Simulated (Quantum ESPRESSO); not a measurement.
## GaSb: 7 runs along one coordinate

System: GaSb (I-4m2, 2 atoms in the cell).
Method: Kohn-Sham DFT of a periodic cell, r2SCAN, SG15 PBE 1.2, no spin polarisation (Quantum ESPRESSO 7.5).

The 7 runs differ only in the geometry, by an even scaling of the cell at fixed fractional positions. The structure derives from a Materials Project entry.

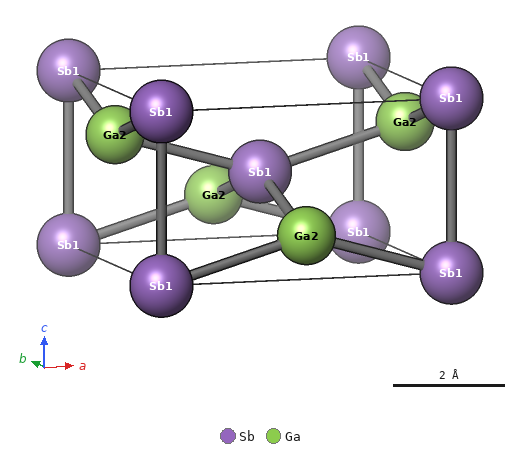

Figure 1. The structure of run 4 (ball-and-stick view of the cell 2 times as large as that of the calculation, set on its symmetry axes, seen slightly off an axis; atoms are numbered from 1 in the order of the input). An atom can appear more than once, as a periodic image.

### Input of run 4
```
&CONTROL
  calculation = 'scf'
  prefix = 'pwscf'
  outdir = './tmp'
  pseudo_dir = './pseudo'
  tstress = .true.
  disk_io = 'nowf'
/
&SYSTEM
  ibrav = 0
  nat = 2
  ntyp = 2
  ecutwfc = 88
  nbnd = 21
  input_dft = 'r2scan'
  occupations = 'smearing'
  smearing = 'fd'
  degauss = 0.00367493
  nosym = .true.
  nr1 = 60
  nr2 = 60
  nr3 = 60
/
&ELECTRONS
  conv_thr = 1d-08
  electron_maxstep = 120
  mixing_beta = 0.5
/
ATOMIC_SPECIES
Sb   121.7600 Sb_ONCV_PBE-1.2.upf
Ga    69.7230 Ga_ONCV_PBE-1.2.upf
CELL_PARAMETERS angstrom
  -2.7534340000    2.7534340000    1.5907070000
   2.7534340000   -2.7534340000    1.5907070000
   2.7534340000    2.7534340000   -1.5907070000
ATOMIC_POSITIONS crystal
Sb     0.0000000000    0.0000000000    0.0000000000
Ga     0.7500000000    0.2500000000    0.5000000000
K_POINTS automatic
4 4 4 0 0 0
```

Command:
```bash
OMP_NUM_THREADS=1 mpirun -n 2 pw.x -nk 2 -in pw.in > pw.out
```

Run 2 differs from it as follows:
```diff
-  -2.7534340000    2.7534340000    1.5907070000
-   2.7534340000   -2.7534340000    1.5907070000
-   2.7534340000    2.7534340000   -1.5907070000
+  -2.7162208707    2.7162208707    1.5692083240
+   2.7162208707   -2.7162208707    1.5692083240
+   2.7162208707    2.7162208707   -1.5692083240
```

### Results, with one run withheld

```csv
run,volume per atom (Å³),"free energy per atom, from the lowest run given (meV)",pressure (GPa)
1,22.672,0.00,−0.25
2,23.155,?,?
3,23.637,8.69,−2.59
4,24.120,17.89,−3.55
5,24.602,29.84,−4.41
6,25.084,44.20,−5.16
7,25.567,60.70,−5.83
```

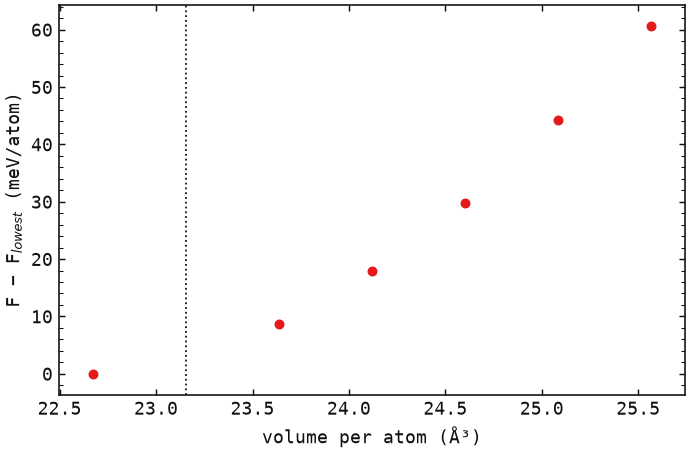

Figure 2. Free energy per atom of the runs given; the dotted line marks run 2.

Fit the runs given and predict run 2.

A cubic polynomial in V^(−2/3) (the Birch–Murnaghan form), fitted to the 6 runs given, misses them by at most 0.01 meV per atom. With x = V^(−2/3) − 0.11936 Å⁻², it reads F = 20.866 − 7178.2 x + 6.0302e+05 x² + 2.192e+06 x³ (meV per atom). At run 2 it gives 2.58 meV per atom, and the run itself gives 2.59. The slope of the fit gives a pressure −dF/dV of −1.47 GPa there, and the run prints −1.49 GPa. The fit has no minimum inside this range.

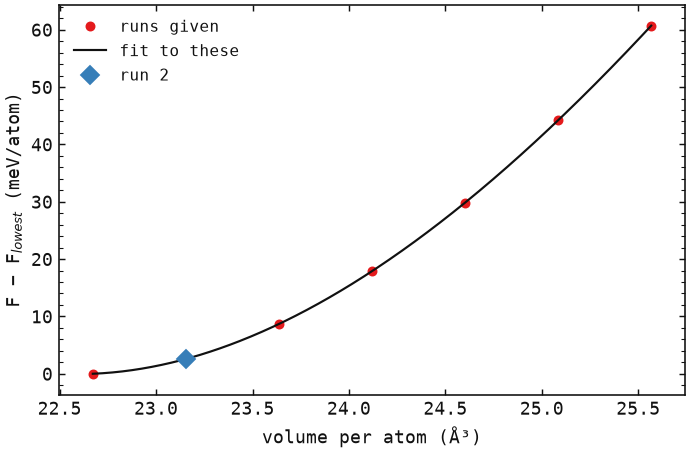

Figure 3. The fit and the withheld run.

### Some lines of the output (run 2)
```
[...]
     total energy              =    -270.25884492 Ry
     total energy              =    -270.45872780 Ry
     total energy              =    -270.46899749 Ry
     total energy              =    -270.46971376 Ry
     total energy              =    -270.46980531 Ry
     total energy              =    -270.46981446 Ry
     total energy              =    -270.46981671 Ry
     total energy              =    -270.46981688 Ry
     total energy              =    -270.46981693 Ry
     the Fermi energy is    12.2318 ev
!    total energy              =    -270.46981693 Ry
     The total energy is F=E-TS. E is the sum of the following terms:
     Computing stress (Cartesian axis) and pressure
          total   stress  (Ry/bohr**3)                   (kbar)     P=      -14.94
```

Notes: Further notes kept with the run: potentials made for another functional. Notes on the run: negative rho. Points of doubt noted for this run: coarse mesh; potentials made for another functional. The k-point mesh is coarse for a cell of this size, so the results may not be converged.

Run times: 7 timed runs behind this (r2SCAN single point; inputs of 2 atoms) needed 90 to 99 s of wall time each (median 93 s), on 2 MPI ranks of Intel Xeon 6975P-C (Granite Rapids). The hosts were shared with other jobs.
